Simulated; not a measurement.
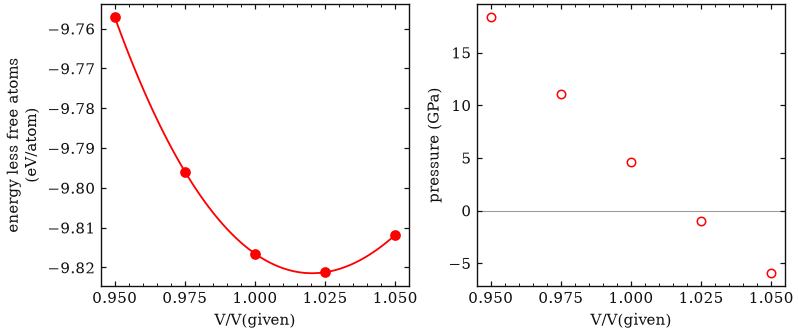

The figure shows the energy less free atoms and pressure against V/V(given) for HfOs, space group Pm-3m (No. 221).

The given structure:
```xyz
2
Lattice="3.2390 0.0000 0.0000 0.0000 3.2390 0.0000 0.0000 0.0000 3.2390" Properties=species:S:1:pos:R:3 pbc="T T T"
Hf    0.0000    0.0000    0.0000
Os    1.6195    1.6195    1.6195
```

Computed with an electronic-structure code: periodic Kohn-Sham DFT of a crystal at fixed atoms, scaled to the stated factor times the given cell; pressure positive in compression, energy less spherical unpolarised free atoms. Level: PBE.

```
           setting              value
            method  all-electron LAPW
        relativity             scalar
            k mesh           13×13×13
       occupations        Fermi–Dirac
    smearing width            0.08 eV
basis error target     0.5 (meV/atom)
           nucleus           Gaussian
```

V(given) is 16.99 Å³/atom.

**How stiff is the solid, and where is its volume at rest?**

A third-order Birch–Murnaghan fit gives V0 = 17.34 Å³/atom, B0 = 221 GPa and B′ = 4.2.

**How does the pressure vary with V/V(given)?**

It falls from 18.4 GPa at V/V(given) 0.950 to −6.0 GPa at 1.050, and changes sign near 1.021.

Limits of the calculation: no spin-orbit coupling on heavy atoms.

Time and hardware: 5 timed runs behind this (inputs of 2 atoms) took 42 s to 9.3 min of wall time each (median 65 s), on one thread (processor not recorded). The program was a development build.
